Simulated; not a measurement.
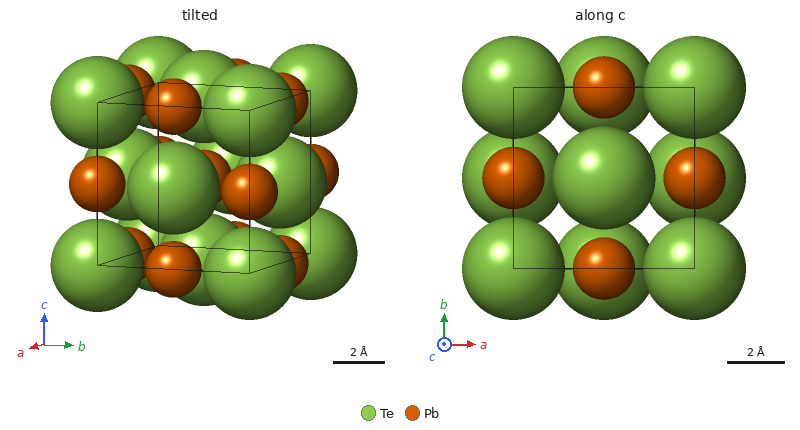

An orthographic space-filling view of the structure, slightly off an axis and along the c axis. The edges of the conventional unit cell are marked.

Size of the cell: a = 6.45 Å, b = 6.45 Å, c = 6.45 Å, α = 90.00°, β = 90.00°, γ = 90.00°.

The composition is TePb.

> What lattice type does the structure have?

Face-centred cubic.

> Which space group does it belong to?

Fm-3m (No. 225), with Te on 4a and Pb on 4b.

> To which structure type does it belong?

Rock salt (NaCl type).

Origin of the cell: a structure listed in the Materials Project. Earlier steps of the study may have refined or changed the cell and positions. It went into a calculation with the program.

Timing: a run of the PBEsol single point behind this (32 atoms in its input) needed 10 s on 8 threads of Arm Neoverse V1, with a peak memory of 2.9 GiB. The host was shared, so the time is rough. The program was a development build.
